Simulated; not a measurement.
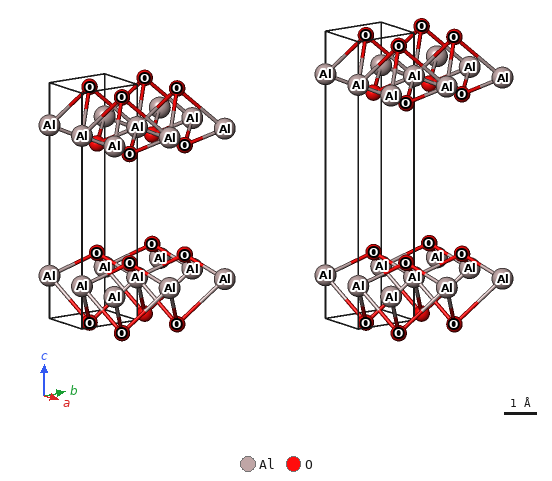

Two geometries of a crystal of Al2O3 (set up in P-6m2), drawn at one scale. One is the start of a relaxation, the other its converged end. A ball-and-stick model of the cell of the calculation, repeated 2 × 2 × 1 with one cell outlined, seen slightly off an axis.

Level of theory: Kohn-Sham DFT of a periodic cell, r2SCAN, built-in PAW. (plane-wave cutoff 500 eV; k-point mesh 11 × 11 × 3; occupations fermi-dirac; smearing width 0.05 eV; no spin polarisation; cell and atoms relaxed; force threshold 0.01 eV/Å; at most 40 steps)

> Which one is relaxed?

The left one is the relaxed one. The run lets cell and atoms move. The largest moves relative to the cell, 0.35 Å, are those of O atoms. Largest moves by element: O 0.35 Å, Al 0.24 Å. The volume changes by −19.6 %, with a = b 2.884 → 2.856 Å (−1.0 %), c 9.337 → 7.662 Å (−17.9 %). Near-neighbour distances that change, for instance: Al–O 2.176 → 2.154 Å, Al–O 1.797 → 1.779 Å. The space group stays P-6m2 (No. 187). Over 14 accepted moves (17 points after the start) the energy falls by 7.6 meV per atom. Largest force component: 0.39 eV/Å at the start, under 0.0001 eV/Å at the end. Pressure: −4.52 GPa at the start and 0.00 GPa at the end. The line search rejected the trial step at point 11 of the run, counted from 0. At 2 points the geometry stayed and the basis and grid were re-selected for the new cell (energy shift of 1.2 meV per atom at most each time).

Limits of the set-up: without a dispersion correction the spacing of layers or molecules that only dispersion holds together is unreliable.

A run of the r2SCAN cell relaxation behind this (5 atoms in its input) took 87 s of wall time on 2 threads of Arm Neoverse V2, with a peak memory of 0.53 GiB. Command: `dft run input.yaml --threads 2 --pin off --max-ram 5632MiB --backend cpu --events-out ev --progress --plain --runs-dir out`. The host was shared with other jobs. The program was a development build.
